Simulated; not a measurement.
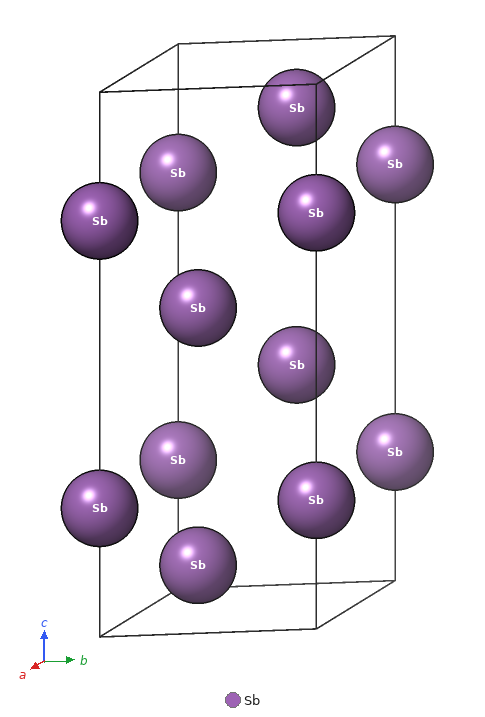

A spheres-only rendering, viewed slightly off an axis. Atoms at the boundary of the conventional unit cell (the box) are drawn once for each face, edge or corner they touch.

Sb, α-arsenic (A7) type, space group R-3m (No. 166), a = 4.323 Å, b = 4.323 Å, c = 11.039 Å, α = 90.00°, β = 90.00°, γ = 120.00°. Its origin is a structure as deposited in the Crystallography Open Database. Earlier steps of the study may have refined or changed the cell and positions. It went into a calculation with the program.

This one geometry was computed with an electronic-structure code (DFT, plane waves, PAW) at four levels of theory: PBEsol, PBE+D3(BJ), r2SCAN and PBE+D3(BJ) with spin-orbit coupling.

Which level gives the highest pressure at this volume, and what does that say about its equilibrium volume?

Answer. Highest: r2SCAN (1.6 GPa), which points to the largest equilibrium volume. Lowest, with the smallest volume: PBEsol (0.0 GPa), PBE+D3(BJ) (0.0 GPa) and PBE+D3(BJ) with spin-orbit coupling (0.1 GPa). Levels within 0.5 GPa of each other can't be told apart.

How does the band gap change with the level of theory?

Answer. All levels give a metal.

Collect the results in a table.

Answer.
| level | cutoff (eV) | k-mesh of the run's cell | gap (eV) | pressure (GPa) |
| --- | --- | --- | --- | --- |
| PBEsol | 420 | 12×12×12 | metal | 0.0 |
| PBE+D3(BJ) | 420 | 12×12×12 | metal | 0.0 |
| r2SCAN | 500 | 12×12×12 | metal | 1.6 |
| PBE+D3(BJ) with spin-orbit coupling | 420 | 12×12×12 | metal | 0.1 |

Gaps are taken on the k-mesh, the band path or extra points of each run.

Wall times with 2 atoms in the input: PBE+D3(BJ) single point, 47 s; PBEsol single point, 48 s; r2SCAN single point, 95 s; PBE+D3(BJ) single point with spin-orbit coupling, 2.1 min. They ran on one thread of Arm Neoverse V2. Launch command: `dft run input.yaml --threads 1 --pin off --max-ram 2560MiB --backend cpu --events-out ev --progress --plain --runs-dir out`. This isn't a like-for-like benchmark. The hosts were shared, and the program was a development build.
